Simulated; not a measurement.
## Two runs on YNi

System: YNi (8 atoms in the cell, total charge +0.5).
Method of the first run: DFT PBE, scalar-relativistic, plane waves, PAW, spin-polarised.

The structure derives from an entry of the Crystallography Open Database. Text and figures count atoms from 1; the logs count them from 0 in places.

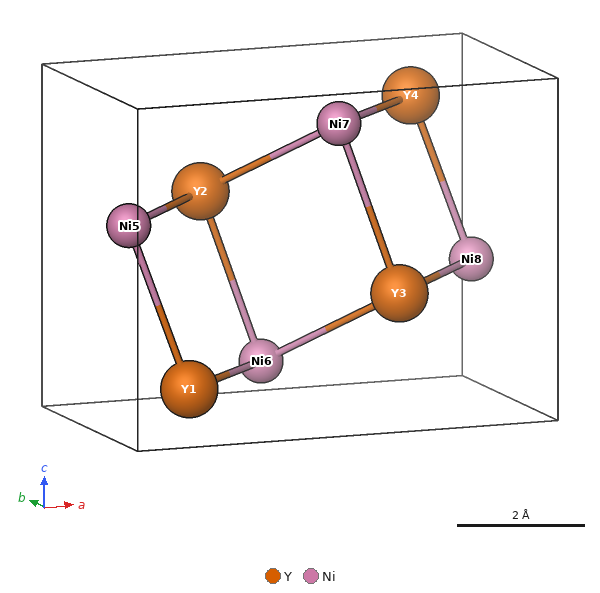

The input geometry (ball-and-stick view of the cell of the calculation, seen slightly off an axis; atoms are numbered from 1 in the order of the input). An atom can appear more than once, as a periodic image. Near neighbours in the periodic cell (some may lie outside the picture): Y has 7 Ni at 2.90 to 2.99 Å; Ni has 2 Ni at 2.52 Å and 7 Y at 2.90 to 2.99 Å.

**Input file, the first run**
```yaml
crystal:
  lattice:
    - [7.156, 0.0, 0.0]
    - [0.0, 4.124, 0.0]
    - [0.0, 0.0, 5.515]
  atoms:
    - { symbol: "Y", position: [0.1798, 0.25, 0.1325] }
    - { symbol: "Y", position: [0.3202, 0.75, 0.6325] }
    - { symbol: "Y", position: [0.6798, 0.25, 0.3675] }
    - { symbol: "Y", position: [0.8202, 0.75, 0.8675] }
    - { symbol: Ni, position: [0.0357, 0.25, 0.6233] }
    - { symbol: Ni, position: [0.4643, 0.75, 0.1233] }
    - { symbol: Ni, position: [0.5357, 0.25, 0.8767] }
    - { symbol: Ni, position: [0.9643, 0.75, 0.3767] }
magnetization:
  spin_polarized: true
total_charge: 0.5
basis:
  ecutwfc: 420
  fft_grid_basis: typed
kpoints:
  mp_grid: { grid: [6, 8, 6] }
hamiltonian:
  xc: pbe
  pseudopotentials: { kind: paw }
scf:
  occupations: { method: gaussian, width: 0.05 }
output:
  forces: true
  stress: true
  eigenvalues: true
  bader: true
  write_density: true
  volumetric_format: npy
  populations: true
```

Launched with:
```bash
dft run input.yaml --threads 2 --pin off --max-ram 4096MiB --backend cpu --events-out ev --progress --plain --runs-dir out
```

Hardware: 2 threads of Arm Neoverse N1, 98 GiB of memory available, shared host.

**Output, shortened to warnings, some set-up lines, iterations and results (the first run)**
```
Basis set: ecut = 420 eV, 3165 PW (Γ), exchange–correlation on 96×60×80 points (8 copies of the dense FFT grid, shifted against one another)
Symmetry: 8 space group operations
k-points: 80 of 288
Initial density: superposition of atomic densities (chi_scale 0.1, normalization cell, long waves kept (reshape's long-wave potential 0.00 eV rms))
[...]
SCF iter   1: F=—  HF=-38764.568979 eV  |F-HF|=—  |Δ(HF+E_count)|=         —  Δρ=4.57e-2 (↑4.57e-2 ↓4.57e-2)  dr2=1.37e1  dr2_m=0.00e0  M=0.000 μB ∫|m|=0.000 μB  β_m=0.30  …
SCF iter   2: F=—  HF=-38764.100507 eV  |F-HF|=—  |Δ(HF+E_count)|=   4.68e-1  Δρ=3.34e-2 (↑3.34e-2 ↓3.34e-2)  dr2=4.17e0  dr2_m=0.00e0  M=0.000 μB ∫|m|=0.000 μB  β_m=0.25  …
SCF iter   3: F=—  HF=-38763.654327 eV  |F-HF|=—  |Δ(HF+E_count)|=   4.46e-1  Δρ=1.41e-2 (↑1.41e-2 ↓1.41e-2)  dr2=2.09e0  dr2_m=0.00e0  M=0.000 μB ∫|m|=0.000 μB  β_m=0.20  …
SCF iter   4: F=—  HF=-38750.152703 eV  |F-HF|=—  |Δ(HF+E_count)|=    1.35e1  Δρ=2.02e-1 (↑6.71e-2 ↓2.02e-1)  dr2=3.36e1  dr2_m=2.52e1  M=14.524 μB ∫|m|=14.524 μB  …
SCF iter   5: F=—  HF=-38759.796050 eV  |F-HF|=—  |Δ(HF+E_count)|=         —  Δρ=1.01e-1 (↑1.01e-1 ↓7.53e-2)  dr2=9.32e-1  dr2_m=1.15e1  M=3.931 μB ∫|m|=3.934 μB  β_m=0.36  …
[... 9 lines ...]
SCF iter  15: F=—  HF=-38763.350070 eV  |F-HF|=—  |Δ(HF+E_count)|=   2.38e-5  Δρ=1.45e-5 (↑1.45e-5 ↓1.45e-5)  dr2=1.02e-6  dr2_m=0.00e0  M=0.000 μB ∫|m|=0.000 μB  β_m=0.78  …
SCF iter  16: F=—  HF=-38763.350069 eV  |F-HF|=—  |Δ(HF+E_count)|=   7.42e-7  Δρ=6.50e-6 (↑6.50e-6 ↓6.50e-6)  dr2=2.30e-7  dr2_m=0.00e0  M=0.000 μB ∫|m|=0.000 μB  β_m=0.89  …
SCF iter  17: F=—  HF=-38763.350069 eV  |F-HF|=—  |Δ(HF+E_count)|=   8.34e-9  Δρ=7.38e-6 (↑7.38e-6 ↓7.38e-6)  dr2=2.86e-7  dr2_m=0.00e0  M=0.000 μB ∫|m|=0.000 μB  β_m=0.85  …
SCF iter  18: F=-38763.350069 eV  HF=-38763.350069 eV  |F-HF|=3.19e-8  |Δ(HF+E_count)|=   1.91e-8  Δρ=2.64e-6 (↑2.64e-6 ↓2.64e-6)  dr2=3.59e-8  dr2_m=0.00e0  M=0.000 μB …
SCF 1 converged in 18 iterations: F = -38763.350069 eV  dr2 = 3.59e-8
SCF converged after 18 iterations
Magnetization: 0.0000 μB (57.7500 up, 57.7500 down)
Absolute magnetization: 0.0000 μB (∫|ρ↑−ρ↓|)
Spin contamination: 0.0000 ħ² per cell (⟨S²⟩ above its minimum at these occupations)
Per-site moments (μB) at R_I (Å): [(0.0, 1.194819041639849), (0.0, 1.1948190416398494), (0.0, 1.1948190416398494), (0.0, 1.1948190416398494), (0.0, 1.040489801190448), (0.0, 1.040489801190448), (0.0, 1.040489801190448), (0.0, 1.040489801190448)]
Free energy (F): -38763.350069 eV
Harris-Foulkes:  -38763.350069 eV  (|F-HF|=3.19e-8)
Internal energy: -38763.345699 eV  (E = F + TS)
E sigma→0 (E₀):  -38763.347884 eV
Entropy (-TS):   -0.004370 eV (-0.546 meV/atom)
Fermi energy:    12.428038 eV
--- Per-component energies (eV) ---
  E_band       = -1875.684312
  E_kinetic    = 2351.760270
  E_local      = -21223.426299  (includes V_loc(G=0)·N_el)
  E_nonlocal   = 2747.611566
  E_hartree    = 8905.317669
  E_xc         = -1028.010366
  E_vxc        = -1227.464171  (∫ρ·V_xc dr)
  E_paw        = -17830.460679  (= ΣΔE_a)
  E_vpaw       = -2334.836079  (= ΣTr[D̂ρ^β])
  E_aug_tail   = 0.002123  (compensation charges beyond the density's cutoff)
  E_ewald      = -12686.139984
  E_smearing   = -0.004370  (= −TS)
  E_closure    = -0.000000  (closes the sum)
  E_deformation_potential = 10.200498  (in the stress; not in F)
  Σ components = -38763.350069   (vs F -38763.350069, Δ=0.00e0)
--- Forces (eV/Å), atoms counted from 1 ---
  atom   1  Y      0.01384843     0.00000000     0.00098274
  atom   2  Y     -0.01384843     0.00000000     0.00098274
  atom   3  Y      0.01384843     0.00000000    -0.00098274
  atom   4  Y     -0.01384843     0.00000000    -0.00098274
  atom   5  Ni     0.00182738     0.00000000    -0.04559823
  atom   6  Ni    -0.00182738     0.00000000    -0.04559823
  atom   7  Ni     0.00182738    -0.00000000     0.04559823
  atom   8  Ni    -0.00182738     0.00000000     0.04559823
  max |Σ_I F_I| component: 1.04e-17 eV/Å
--- Stress (GPa, compression-positive) ---
        2.761280       0.000000       0.000000
        0.000000       2.125073       0.000000
        0.000000       0.000000       2.563510
  P = ⅓ Tr σ = 2.4833 GPa (24.833 kbar)
--- Löwdin populations: 8 sites ---
  site symbol       q [e]    m [muB]
     0      Y     10.8570     0.0000
     1      Y     10.8570     0.0000
     2      Y     10.8570     0.0000
     3      Y     10.8570     0.0000
     4     Ni     17.8187     0.0000
     5     Ni     17.8187     0.0000
     6     Ni     17.8187     0.0000
     7     Ni     17.8187     0.0000
  spilling = 0.006903 (of n_electrons = 115.500000)
--- Bader charges: 8 sites ---
  site symbol  charge [e]  shift [e]    m [muB]
     0      Y      1.4304     0.0000     0.0000
[...]
```

For the second run the input was changed thus:
```diff
-    - { symbol: Ni, position: [0.0357, 0.25, 0.6233] }
+    - { symbol: Ni, position: [0.056661431, 0.25, 0.6233] }
-total_charge: 0.5
```

How does the second run compare with the first run?

The total energies belong to different systems, so their difference says nothing on which is more stable or more accurate. The pressure goes from 2.48 to −0.21 GPa. The largest force goes from 0.046 to 0.546 eV/Å. A charged cell is computed with a uniform neutralising background, so its energy and pressure depend on the cell and aren't those of a real crystal. The SCF takes 25 iterations against 18. The irreducible k-points go from 80 to 100. On the same kind of shared host the second run took about 2.3 times as long.

**Output, shortened to warnings, some set-up lines, iterations and results (the second run)**
```
Basis set: ecut = 420 eV, 3165 PW (Γ), exchange–correlation on 96×60×80 points (8 copies of the dense FFT grid, shifted against one another)
Symmetry: 2 space group operations
k-points: 100 of 288 (time reversal used)
Initial density: superposition of atomic densities (chi_scale 0.1, normalization cell, long waves kept (reshape's long-wave potential 0.01 eV rms))
[...]
SCF iter   1: F=—  HF=-38757.187992 eV  |F-HF|=—  |Δ(HF+E_count)|=         —  Δρ=2.11e-2 (↑2.11e-2 ↓2.11e-2)  dr2=1.84e0  dr2_m=0.00e0  M=0.000 μB ∫|m|=0.000 μB  β_m=0.30  …
SCF iter   2: F=—  HF=-38757.274883 eV  |F-HF|=—  |Δ(HF+E_count)|=   8.69e-2  Δρ=2.63e-2 (↑2.63e-2 ↓2.63e-2)  dr2=4.33e0  dr2_m=0.00e0  M=0.000 μB ∫|m|=0.000 μB  β_m=0.18  …
SCF iter   3: F=—  HF=-38743.973015 eV  |F-HF|=—  |Δ(HF+E_count)|=    1.33e1  Δρ=1.89e-1 (↑6.92e-2 ↓1.89e-1)  dr2=2.69e1  dr2_m=2.34e1  M=14.259 μB ∫|m|=14.259 μB  …
SCF iter   4: F=—  HF=-38753.516481 eV  |F-HF|=—  |Δ(HF+E_count)|=         —  Δρ=9.43e-2 (↑9.43e-2 ↓8.20e-2)  dr2=5.38e-1  dr2_m=1.15e1  M=3.779 μB ∫|m|=3.780 μB  β_m=0.23  …
SCF iter   5: F=—  HF=-38754.661016 eV  |F-HF|=—  |Δ(HF+E_count)|=    1.14e0  Δρ=8.97e-2 (↑6.74e-2 ↓8.97e-2)  dr2=1.35e0  dr2_m=9.12e0  M=2.891 μB ∫|m|=2.892 μB  β_m=0.62  …
[... 16 lines ...]
SCF iter  22: F=—  HF=-38757.074933 eV  |F-HF|=—  |Δ(HF+E_count)|=   3.22e-9  Δρ=5.15e-6 (↑5.15e-6 ↓5.15e-6)  dr2=1.33e-7  dr2_m=0.00e0  M=0.000 μB ∫|m|=0.000 μB  β_m=0.71  …
SCF iter  23: F=—  HF=-38757.074933 eV  |F-HF|=—  |Δ(HF+E_count)|=   1.22e-8  Δρ=7.59e-6 (↑7.59e-6 ↓7.59e-6)  dr2=3.14e-7  dr2_m=0.00e0  M=0.000 μB ∫|m|=0.000 μB  β_m=0.45  …
SCF iter  24: F=-38757.074933 eV  HF=-38757.074933 eV  |F-HF|=3.29e-8  |Δ(HF+E_count)|=   1.73e-8  Δρ=2.73e-6 (↑2.73e-6 ↓2.73e-6)  dr2=3.72e-8  dr2_m=0.00e0  M=0.000 μB …
SCF iter  25: F=-38757.074933 eV  HF=-38757.074933 eV  |F-HF|=2.66e-9  |Δ(HF+E_count)|=   1.85e-9  Δρ=7.42e-7 (↑7.42e-7 ↓7.42e-7)  dr2=2.80e-9  dr2_m=0.00e0  M=0.000 μB …
SCF 1 converged in 25 iterations: F = -38757.074933 eV  dr2 = 2.80e-9
SCF converged after 25 iterations
an eigenvalue changed by more than its tolerance at an iteration that met the thresholds in force, so the SCF went on 1 time: the last check found none over its tolerance
Magnetization: 0.0000 μB (58.0000 up, 58.0000 down)
Absolute magnetization: 0.0000 μB (∫|ρ↑−ρ↓|)
Spin contamination: 0.0000 ħ² per cell (⟨S²⟩ above its minimum at these occupations)
Per-site moments (μB) at R_I (Å): [(0.0, 1.1742157219504628), (0.0, 1.1528595918117581), (0.0, 1.1948190416398494), (0.0, 1.1948190416398494), (0.0, 1.0547650689593966), (0.0, 1.040489801190448), (0.0, 1.040489801190448), (0.0, 1.0547650689593966)]
Free energy (F): -38757.074933 eV
Harris-Foulkes:  -38757.074933 eV  (|F-HF|=2.66e-9)
Internal energy: -38757.065485 eV  (E = F + TS)
E sigma→0 (E₀):  -38757.070209 eV
Entropy (-TS):   -0.009448 eV (-1.181 meV/atom)
Fermi energy:    12.492739 eV
--- Per-component energies (eV) ---
  E_band       = -1870.748613
  E_kinetic    = 2360.260914
  E_local      = -21195.278131  (includes V_loc(G=0)·N_el)
  E_nonlocal   = 2750.120256
  E_hartree    = 8892.703937
  E_xc         = -1032.988815
  E_vxc        = -1234.018981  (∫ρ·V_xc dr)
  E_paw        = -17832.048165  (= ΣΔE_a)
  E_vpaw       = -2337.235641  (= ΣTr[D̂ρ^β])
  E_aug_tail   = 0.002085  (compensation charges beyond the density's cutoff)
  E_ewald      = -12699.837565
  E_smearing   = -0.009448  (= −TS)
  E_closure    = -0.000000  (closes the sum)
  Σ components = -38757.074933   (vs F -38757.074933, Δ=0.00e0)
--- Forces (eV/Å), atoms counted from 1 ---
  atom   1  Y      0.07252302     0.00000000     0.00245786
  atom   2  Y      0.18121072     0.00000000    -0.00013279
  atom   3  Y      0.12785469     0.00000000     0.01055258
  atom   4  Y      0.04550650     0.00000000    -0.06891076
  atom   5  Ni    -0.54606006     0.00000000     0.00210111
  atom   6  Ni     0.02984838     0.00000000    -0.03751681
  atom   7  Ni     0.02663885     0.00000000     0.06046782
  atom   8  Ni     0.06247801     0.00000000     0.03098101
  max |Σ_I F_I| component: 1.10e-7 eV/Å
--- Stress (GPa, compression-positive) ---
       -0.162302       0.000000      -0.030775
        0.000000      -0.243673       0.000000
       -0.030775       0.000000      -0.235779
  P = ⅓ Tr σ = -0.2139 GPa (-2.139 kbar)
--- Löwdin populations: 8 sites ---
  site symbol       q [e]    m [muB]
     0      Y     10.9635     0.0000
     1      Y     10.9778     0.0000
     2      Y     10.9383     0.0000
     3      Y     10.9354     0.0000
     4     Ni     17.8359     0.0000
     5     Ni     17.8360     0.0000
     6     Ni     17.8319     0.0000
     7     Ni     17.8352     0.0000
  spilling = 0.007292 (of n_electrons = 116.000000)
--- Bader charges: 8 sites ---
[...]
```

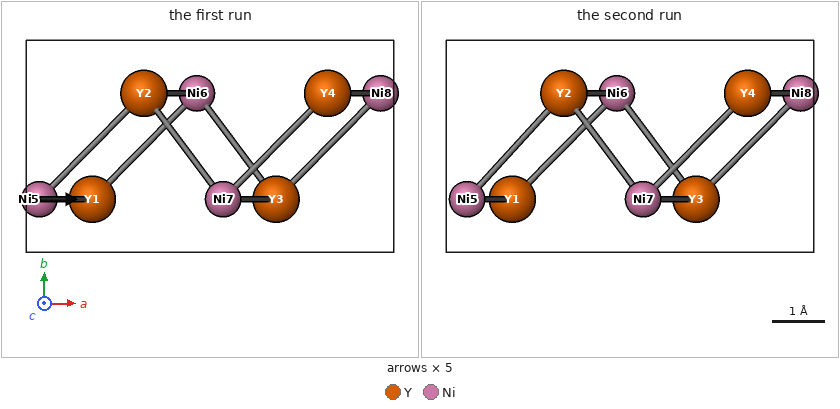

The two input geometries at one scale (ball-and-stick view of the cell of the calculation, along the c axis). The black arrows on the first give the shifts of the atoms relative to the cell, magnified 5 times. Ni5 moves most: 0.15 Å. Y stays in place. The cell doesn't change. Among the contacts that change: Y3–Ni5 2.911 → 3.044 Å, Y2–Ni5 2.898 → 2.795 Å, Y4–Ni5 2.906 → 2.988 Å, Y1–Ni5 2.897 → 2.847 Å.

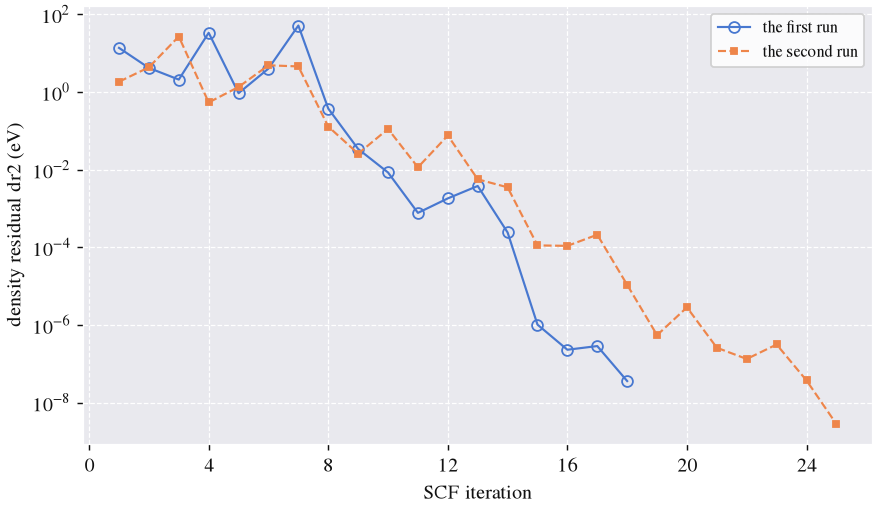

Convergence of the two runs: density residual dr2 against the SCF iteration. The first run takes 18 iterations in all, and the second run takes 25.

**The two runs side by side**

| quantity | the first run | the second run |
| --- | --- | --- |
| outcome | converged | converged |
| free energy per atom (eV) | −4845.4188 | −4844.6344 |
| energy per atom, smearing taken to zero (eV) | −4845.4185 | −4844.6338 |
| gap on the mesh (eV) | 0.00 | 0.00 |
| net moment of the cell (μB) | 0.00 | 0.00 |
| absolute moment of the cell (μB) | 0.00 | 0.00 |
| pressure (GPa) | 2.48 | −0.21 |
| largest force (eV/Å) | 0.046 | 0.546 |
| SCF iterations | 18 | 25 |
| irreducible k-points | 80 | 100 |
| plane waves at Γ | 3165 | 3165 |
| wall time (shared host) | 3.4 min | 7.8 min |

For both runs: Warnings: spin is on but no starting moments are given. For the first run: The cell is charged and computed with a neutralising background, so its energy and pressure depend on the cell and aren't those of a real crystal.
